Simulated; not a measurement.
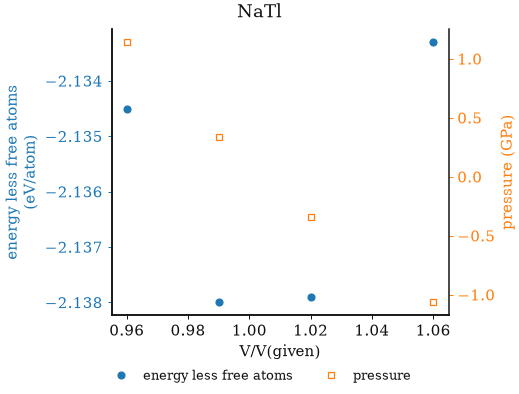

Plotted: energy less free atoms and pressure against V/V(given) for NaTl, space group Fd-3m (No. 227).

Cell as given: a = 5.283 Å, b = 5.283 Å, c = 5.283 Å, α = 60.00°, β = 60.00°, γ = 60.00°; 4 atoms.

Calculation: periodic Kohn-Sham DFT of a crystal at fixed atoms, scaled to the stated factor times the given cell; pressure positive in compression, energy less spherical unpolarised free atoms. Level: PBEsol, no spin-orbit coupling.

- method: all-electron LAPW
- relativity: scalar
- k mesh: 10×10×10
- occupations: Fermi–Dirac
- smearing width: 0.05 eV
- basis error target: 1 (meV/atom)
- nucleus: Gaussian

V(given) is 26.06 Å³/atom.

Tabulate the plotted points.

```csv
V/V(given),energy less free atoms (eV/atom),pressure (GPa)
0.96,-2.1345,1.142
0.99,-2.1380,0.334
1.02,-2.1379,-0.338
1.06,-2.1333,-1.065
```

Limits of the calculation: no spin-orbit coupling on heavy atoms.

Run times: 4 timed runs behind this (inputs of 4 atoms) took 36 to 43 s of wall time each, on one thread of AMD EPYC 7R43 (Zen 3). The hosts were shared, so the times are rough. The program was a development build.
